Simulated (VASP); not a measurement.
## Optical-spectrum calculation of Al (part 2 of 4)

Al (Im-3m, 2 atoms in the cell); Kohn-Sham DFT of a periodic cell, AM05, VASP PAW PBE potentials, gw, light, spin-polarised (VASP 6.6.1); cutoff 550 eV, 9×9×9 k-mesh, Gaussian smearing of 0.05 eV, collinear spins. The structure derives from a Materials Project entry. It belongs to a series of runs on one base structure; here: volume scaled by 0.8.

Geometry of the input (Å; fractional positions):
```
2.9543  0.0000  0.0000
0.0000  2.9543  0.0000
0.0000  0.0000  2.9543
Al 0.0000  0.0000  0.0000
Al 0.5000  0.5000  0.5000
```

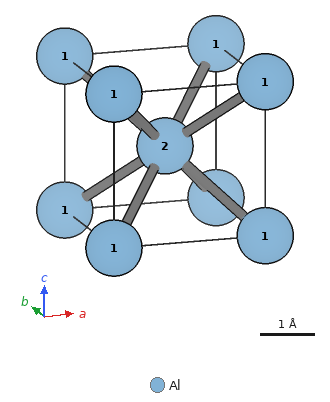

Figure 1. The structure (ball-and-stick view of the cell of the calculation, seen slightly off an axis; atoms are numbered from 1 in the order of the input).

**Parts of OUTCAR, continued**
```
 k-point     5 :       0.4444    0.0000    0.0000
  band No.  band energies     occupation
      1      -0.4893      1.00000
      2       1.3195      1.00000
      3      14.3519      0.00000
      4      14.3519      0.00000
      5      15.0377      0.00000
      6      15.9335      0.00000
      7      15.9335      0.00000
      8      16.9203      0.00000
      9      18.9747      0.00000
     10      20.6512      0.00000
     11      27.2957      0.00000
     12      28.5432      0.00000
     13      29.1127      0.00000
     14      31.0145      0.00000
     15      31.0145      0.00000

 [... the levels of 29 k-points are left out ...]

 k-point    35 :       0.4444    0.4444    0.4444
  band No.  band energies     occupation
      1       5.6901      1.00000
      2       6.9909      1.00000
      3       6.9909      1.00000
      4       8.6410      1.00000
      5       8.6990      1.00000
      6       8.6990      1.00000
      7      11.7574      0.00000
      8      12.2244      0.00000
      9      33.2005      0.00000
     10      33.2005      0.00000
     11      33.6200      0.00000
     12      33.6200      0.00000
     13      33.9696      0.00000
     14      34.8391      0.00000
     15      34.8391      0.00000
 [bands above 15 left out]

------------------------ aborting loop because EDIFF is reached ----------------------------------------

  FORCE on cell =-STRESS in cart. coord.  units (eV):
  Direction    XX          YY          ZZ          XY          YZ          ZX
  --------------------------------------------------------------------------------------
  -------------------------------------------------------------------------------------
  Total        5.0183950      5.0183950      5.0183950     -0.0000000     -0.0000000      0.0000000
  in kB      311.8213421    311.8213421    311.8213421     -0.0000000     -0.0000000      0.0000000
  external PRESSURE =     311.8213421 kB  Pullay stress =       0.0000000 kB

 VOLUME and BASIS-vectors are now :
 -----------------------------------------------------------------------------
  energy-cutoff  :      550.00
  volume of cell :       25.79
      direct lattice vectors                 reciprocal lattice vectors
     2.954313160  0.000000000  0.000000000     0.338488151  0.000000000  0.000000000
     0.000000000  2.954313160  0.000000000     0.000000000  0.338488151  0.000000000
     0.000000000  0.000000000  2.954313160     0.000000000  0.000000000  0.338488151

 POSITION                                       TOTAL-FORCE (eV/Angst)
 -----------------------------------------------------------------------------------
      0.00000      0.00000      0.00000         0.000000      0.000000      0.000000
      1.47716      1.47716      1.47716         0.000000      0.000000      0.000000
 -----------------------------------------------------------------------------------
    total drift:                               -0.000000     -0.000000      0.000000

  FREE ENERGIE OF THE ION-ELECTRON SYSTEM (eV)
  ---------------------------------------------------
  free  energy   TOTEN  =        -7.2566652089 eV

  energy  without entropy=       -7.2549636479  energy(sigma->0) =       -7.25581443

 electrical conductivity sigma (Mega S m-1) (frequency dependency in vasprun.xml)
  --------------------------------------------------------------------------------------
       0.627       0.000      -0.000
       0.000       0.627       0.000
      -0.000       0.000       0.627

  frequency dependent IMAGINARY DIELECTRIC FUNCTION (independent particle, no local field effects) density-density
     E(ev)      X         Y         Z        XY        YZ        ZX
  --------------------------------------------------------------------------------------------------------------
     0.00000     0.00000     0.00000     0.00000     0.00000     0.00000     0.00000
     0.69532    19.97264    19.97264    19.97264    -0.00000    -0.00000     0.00000
     1.39065    31.74109    31.74109    31.74109     0.00000     0.00000     0.00000
     2.08597     9.50407     9.50407     9.50407     0.00000     0.00000     0.00000
     2.78129     4.15823     4.15823     4.15823     0.00000     0.00000     0.00000
     3.47661    11.30315    11.30315    11.30315    -0.00000     0.00000     0.00000
     4.17194     1.85863     1.85863     1.85863    -0.00000    -0.00000     0.00000
     4.86726     1.19226     1.19226     1.19226     0.00000    -0.00000     0.00000
     5.56258     0.70316     0.70316     0.70316     0.00000     0.00000     0.00000
     6.25791     0.62595     0.62595     0.62595     0.00000     0.00000     0.00000
     6.95323     0.72382     0.72382     0.72382    -0.00000    -0.00000    -0.00000
     7.64855     0.66371     0.66371     0.66371     0.00000     0.00000    -0.00000
     8.34387     0.49016     0.49016     0.49016    -0.00000    -0.00000     0.00000
     9.03920     0.17848     0.17848     0.17848     0.00000     0.00000     0.00000
     9.73452     0.15103     0.15103     0.15103     0.00000     0.00000    -0.00000
    10.42984     0.31863     0.31863     0.31863    -0.00000     0.00000    -0.00000
    11.12517     0.24358     0.24358     0.24358     0.00000     0.00000    -0.00000
    11.82049     0.13534     0.13534     0.13534    -0.00000    -0.00000    -0.00000
    12.51581     0.07236     0.07236     0.07236     0.00000    -0.00000     0.00000
    13.21113     0.05779     0.05779     0.05779     0.00000     0.00000    -0.00000
    13.90646     0.09949     0.09949     0.09949     0.00000     0.00000    -0.00000
    14.60178     0.11338     0.11338     0.11338     0.00000     0.00000    -0.00000
    15.29710     0.07849     0.07849     0.07849     0.00000    -0.00000     0.00000
    15.99243     0.03803     0.03803     0.03803     0.00000     0.00000     0.00000
    16.68775     0.06780     0.06780     0.06780    -0.00000    -0.00000    -0.00000
    17.38307     0.07564     0.07564     0.07564    -0.00000    -0.00000     0.00000
    18.07839     0.04213     0.04213     0.04213    -0.00000     0.00000    -0.00000
    18.77372     0.05510     0.05510     0.05510     0.00000     0.00000     0.00000
    19.46904     0.03290     0.03290     0.03290    -0.00000    -0.00000    -0.00000
    20.16436     0.03810     0.03810     0.03810    -0.00000    -0.00000     0.00000
    20.85969     0.05289     0.05289     0.05289    -0.00000    -0.00000     0.00000
    21.55501     0.05306     0.05306     0.05306    -0.00000    -0.00000    -0.00000
    22.25033     0.03078     0.03078     0.03078    -0.00000    -0.00000     0.00000
    22.94565     0.01990     0.01990     0.01990    -0.00000    -0.00000     0.00000
    23.64098     0.02325     0.02325     0.02325    -0.00000    -0.00000    -0.00000
    24.33630     0.02425     0.02425     0.02425     0.00000     0.00000     0.00000
    25.03162     0.02422     0.02422     0.02422    -0.00000    -0.00000    -0.00000
    25.72695     0.02287     0.02287     0.02287     0.00000     0.00000     0.00000
    26.42227     0.01420     0.01420     0.01420     0.00000     0.00000     0.00000
    27.11759     0.03467     0.03467     0.03467     0.00000     0.00000    -0.00000
    27.81291     0.02427     0.02427     0.02427     0.00000     0.00000    -0.00000
    28.50824     0.02850     0.02850     0.02850     0.00000    -0.00000    -0.00000
    29.20356     0.04080     0.04080     0.04080     0.00000     0.00000    -0.00000
    29.89888     0.03286     0.03286     0.03286     0.00000     0.00000    -0.00000
    30.59421     0.02664     0.02664     0.02664     0.00000     0.00000     0.00000
    31.28953     0.03399     0.03399     0.03399    -0.00000     0.00000    -0.00000
    31.98485     0.02174     0.02174     0.02174     0.00000     0.00000    -0.00000
    32.68017     0.02648     0.02648     0.02648     0.00000     0.00000    -0.00000
    33.37550     0.01794     0.01794     0.01794     0.00000     0.00000    -0.00000
    34.07082     0.02335     0.02335     0.02335    -0.00000    -0.00000    -0.00000
    34.76614     0.02164     0.02164     0.02164    -0.00000    -0.00000     0.00000
    35.46147     0.01760     0.01760     0.01760     0.00000     0.00000    -0.00000
    36.15679     0.02229     0.02229     0.02229    -0.00000    -0.00000    -0.00000
    36.85211     0.01360     0.01360     0.01360    -0.00000     0.00000    -0.00000
    37.54743     0.01948     0.01948     0.01948    -0.00000    -0.00000     0.00000
    38.24276     0.01363     0.01363     0.01363     0.00000    -0.00000     0.00000
    38.93808     0.01047     0.01047     0.01047     0.00000     0.00000    -0.00000
    39.63340     0.01604     0.01604     0.01604     0.00000     0.00000    -0.00000
    40.32873     0.01489     0.01489     0.01489     0.00000    -0.00000     0.00000
    41.02405     0.01042     0.01042     0.01042    -0.00000    -0.00000    -0.00000
    41.71937     0.00865     0.00865     0.00865    -0.00000     0.00000    -0.00000
    42.41469     0.00319     0.00319     0.00319    -0.00000     0.00000    -0.00000
    43.11002     0.00525     0.00525     0.00525     0.00000     0.00000     0.00000
    43.80534     0.00481     0.00481     0.00481    -0.00000    -0.00000     0.00000
    44.50066     0.00331     0.00331     0.00331    -0.00000    -0.00000     0.00000
    45.19599     0.00512     0.00512     0.00512     0.00000     0.00000    -0.00000
    45.89131     0.00235     0.00235     0.00235    -0.00000     0.00000    -0.00000
    46.58663     0.00494     0.00494     0.00494     0.00000     0.00000     0.00000
    47.28195     0.00441     0.00441     0.00441     0.00000    -0.00000     0.00000
    47.97728     0.00307     0.00307     0.00307     0.00000     0.00000     0.00000
    48.67260     0.00162     0.00162     0.00162     0.00000     0.00000    -0.00000
    49.36792     0.00414     0.00414     0.00414    -0.00000     0.00000    -0.00000
    50.06325     0.00297     0.00297     0.00297     0.00000     0.00000    -0.00000
    50.75857     0.00309     0.00309     0.00309    -0.00000    -0.00000    -0.00000
    51.45389     0.00133     0.00133     0.00133    -0.00000    -0.00000     0.00000
    52.14921     0.00112     0.00112     0.00112     0.00000    -0.00000     0.00000
    52.84454     0.00042     0.00042     0.00042     0.00000     0.00000     0.00000
    53.53986     0.00025     0.00025     0.00025     0.00000     0.00000     0.00000
    54.23518     0.00047     0.00047     0.00047     0.00000     0.00000     0.00000
    54.93051     0.00023     0.00023     0.00023     0.00000     0.00000     0.00000
    55.62583     0.00026     0.00026     0.00026     0.00000     0.00000     0.00000
    56.32115     0.00018     0.00018     0.00018     0.00000     0.00000     0.00000
    57.01647     0.00017     0.00017     0.00017     0.00000     0.00000     0.00000
    57.71180     0.00016     0.00016     0.00016     0.00000     0.00000     0.00000
    58.40712     0.00015     0.00015     0.00015     0.00000     0.00000     0.00000
    59.10244     0.00014     0.00014     0.00014     0.00000     0.00000     0.00000
    59.79777     0.00014     0.00014     0.00014     0.00000     0.00000     0.00000
    60.49309     0.00013     0.00013     0.00013     0.00000     0.00000     0.00000
    61.18841     0.00013     0.00013     0.00013     0.00000     0.00000     0.00000
    61.88373     0.00012     0.00012     0.00012     0.00000     0.00000     0.00000
    62.57906     0.00012     0.00012     0.00012     0.00000     0.00000     0.00000
    63.27438     0.00011     0.00011     0.00011     0.00000     0.00000     0.00000
    63.96970     0.00011     0.00011     0.00011     0.00000     0.00000     0.00000
    64.66503     0.00011     0.00011     0.00011     0.00000     0.00000     0.00000
    65.36035     0.00010     0.00010     0.00010     0.00000     0.00000     0.00000
    66.05567     0.00010     0.00010     0.00010     0.00000     0.00000     0.00000
    66.75099     0.00009     0.00009     0.00009     0.00000     0.00000     0.00000
    67.44632     0.00009     0.00009     0.00009     0.00000     0.00000     0.00000
    68.14164     0.00009     0.00009     0.00009     0.00000     0.00000     0.00000
    68.83696     0.00009     0.00009     0.00009     0.00000     0.00000     0.00000

  frequency dependent      REAL DIELECTRIC FUNCTION (independent particle, no local field effects) density-density
     E(ev)        X           Y           Z          XY          YZ          ZX
  --------------------------------------------------------------------------------------------------------------
     0.00000    43.13606    43.13606    43.13606    -0.00000    -0.00000     0.00000
     0.69532    68.99220    68.99220    68.99220    -0.00000    -0.00000     0.00000
     1.39065    50.52057    50.52057    50.52057     0.00000     0.00000    -0.00000
     2.08597   -30.86412   -30.86412   -30.86412    -0.00000    -0.00000    -0.00000
     2.78129    -3.39091    -3.39091    -3.39091    -0.00000     0.00000    -0.00000
     3.47661    -4.17500    -4.17500    -4.17500    -0.00000     0.00000    -0.00000
     4.17194    -6.00792    -6.00792    -6.00792    -0.00000    -0.00000    -0.00000
     4.86726    -4.80143    -4.80143    -4.80143    -0.00000    -0.00000    -0.00000
     5.56258    -3.17051    -3.17051    -3.17051    -0.00000    -0.00000    -0.00000
     6.25791    -1.80268    -1.80268    -1.80268    -0.00000     0.00000    -0.00000
     6.95323    -1.38630    -1.38630    -1.38630    -0.00000    -0.00000    -0.00000
     7.64855    -1.25129    -1.25129    -1.25129    -0.00000    -0.00000    -0.00000
     8.34387    -0.89462    -0.89462    -0.89462    -0.00000    -0.00000    -0.00000
     9.03920    -0.53467    -0.53467    -0.53467    -0.00000    -0.00000    -0.00000
     9.73452    -0.20329    -0.20329    -0.20329    -0.00000    -0.00000    -0.00000
    10.42984     0.12587     0.12587     0.12587    -0.00000     0.00000    -0.00000
    11.12517     0.07476     0.07476     0.07476    -0.00000    -0.00000    -0.00000
    11.82049     0.10984     0.10984     0.10984    -0.00000    -0.00000    -0.00000
    12.51581     0.24146     0.24146     0.24146    -0.00000    -0.00000    -0.00000
    13.21113     0.36077     0.36077     0.36077    -0.00000    -0.00000    -0.00000
    13.90646     0.46194     0.46194     0.46194    -0.00000    -0.00000    -0.00000
    14.60178     0.39442     0.39442     0.39442    -0.00000    -0.00000    -0.00000
    15.29710     0.55395     0.55395     0.55395    -0.00000    -0.00000    -0.00000
    15.99243     0.47825     0.47825     0.47825    -0.00000    -0.00000    -0.00000
    16.68775     0.54129     0.54129     0.54129    -0.00000    -0.00000    -0.00000
    17.38307     0.62420     0.62420     0.62420    -0.00000     0.00000    -0.00000
    18.07839     0.63143     0.63143     0.63143    -0.00000    -0.00000    -0.00000
    18.77372     0.64771     0.64771     0.64771    -0.00000     0.00000    -0.00000
    19.46904     0.70202     0.70202     0.70202    -0.00000    -0.00000    -0.00000
    20.16436     0.71984     0.71984     0.71984    -0.00000     0.00000    -0.00000
    20.85969     0.73648     0.73648     0.73648    -0.00000    -0.00000    -0.00000
    21.55501     0.72371     0.72371     0.72371    -0.00000     0.00000    -0.00000
    22.25033     0.73148     0.73148     0.73148    -0.00000    -0.00000    -0.00000
    22.94565     0.75661     0.75661     0.75661    -0.00000    -0.00000    -0.00000
    23.64098     0.78167     0.78167     0.78167    -0.00000     0.00000    -0.00000
    24.33630     0.79800     0.79800     0.79800    -0.00000    -0.00000    -0.00000
    25.03162     0.81258     0.81258     0.81258    -0.00000     0.00000    -0.00000
    25.72695     0.81220     0.81220     0.81220    -0.00000     0.00000    -0.00000
    26.42227     0.83371     0.83371     0.83371    -0.00000    -0.00000    -0.00000
    27.11759     0.83974     0.83974     0.83974    -0.00000    -0.00000    -0.00000
    27.81291     0.84740     0.84740     0.84740    -0.00000    -0.00000    -0.00000
    28.50824     0.86575     0.86575     0.86575    -0.00000    -0.00000    -0.00000
    29.20356     0.87578     0.87578     0.87578    -0.00000    -0.00000    -0.00000
    29.89888     0.84535     0.84535     0.84535    -0.00000     0.00000    -0.00000
    30.59421     0.86497     0.86497     0.86497    -0.00000     0.00000    -0.00000
    31.28953     0.86730     0.86730     0.86730    -0.00000    -0.00000    -0.00000
    31.98485     0.86737     0.86737     0.86737    -0.00000    -0.00000    -0.00000
    32.68017     0.87282     0.87282     0.87282    -0.00000    -0.00000    -0.00000
    33.37550     0.88130     0.88130     0.88130    -0.00000    -0.00000    -0.00000
    34.07082     0.88924     0.88924     0.88924    -0.00000    -0.00000    -0.00000
    34.76614     0.88053     0.88053     0.88053    -0.00000     0.00000    -0.00000
    35.46147     0.90079     0.90079     0.90079    -0.00000     0.00000    -0.00000
    36.15679     0.88949     0.88949     0.88949    -0.00000    -0.00000    -0.00000
    36.85211     0.89339     0.89339     0.89339    -0.00000     0.00000    -0.00000
    37.54743     0.90282     0.90282     0.90282    -0.00000    -0.00000    -0.00000
    38.24276     0.90555     0.90555     0.90555    -0.00000    -0.00000    -0.00000
    38.93808     0.90903     0.90903     0.90903    -0.00000     0.00000    -0.00000
    39.63340     0.90758     0.90758     0.90758    -0.00000    -0.00000    -0.00000
    40.32873     0.90876     0.90876     0.90876    -0.00000    -0.00000    -0.00000
    41.02405     0.91254     0.91254     0.91254    -0.00000     0.00000    -0.00000
    41.71937     0.91608     0.91608     0.91608    -0.00000     0.00000    -0.00000
    42.41469     0.91856     0.91856     0.91856    -0.00000    -0.00000    -0.00000
    43.11002     0.92421     0.92421     0.92421    -0.00000    -0.00000    -0.00000
    43.80534     0.92911     0.92911     0.92911    -0.00000    -0.00000    -0.00000
    44.50066     0.92769     0.92769     0.92769    -0.00000     0.00000    -0.00000
    45.19599     0.93073     0.93073     0.93073    -0.00000    -0.00000    -0.00000
    45.89131     0.93430     0.93430     0.93430    -0.00000    -0.00000    -0.00000
    46.58663     0.93680     0.93680     0.93680    -0.00000    -0.00000    -0.00000
    47.28195     0.93413     0.93413     0.93413    -0.00000    -0.00000    -0.00000
    47.97728     0.93881     0.93881     0.93881    -0.00000    -0.00000    -0.00000
    48.67260     0.93954     0.93954     0.93954    -0.00000    -0.00000    -0.00000
    49.36792     0.94244     0.94244     0.94244    -0.00000    -0.00000    -0.00000
    50.06325     0.94483     0.94483     0.94483    -0.00000    -0.00000    -0.00000
    50.75857     0.94506     0.94506     0.94506    -0.00000     0.00000    -0.00000
    51.45389     0.94551     0.94551     0.94551    -0.00000    -0.00000    -0.00000
    52.14921     0.94715     0.94715     0.94715    -0.00000    -0.00000    -0.00000
    52.84454     0.94947     0.94947     0.94947    -0.00000    -0.00000    -0.00000
    53.53986     0.95113     0.95113     0.95113    -0.00000    -0.00000    -0.00000
    54.23518     0.95294     0.95294     0.95294    -0.00000    -0.00000    -0.00000
    54.93051     0.95392     0.95392     0.95392    -0.00000    -0.00000    -0.00000
    55.62583     0.95532     0.95532     0.95532    -0.00000    -0.00000    -0.00000
    56.32115     0.95654     0.95654     0.95654    -0.00000    -0.00000    -0.00000
```

Timing: the VASP run behind this (2 atoms in its input) took 28 s (wall time) on one MPI rank of Intel Xeon Platinum 8488C (Sapphire Rapids). The host was shared with other jobs.
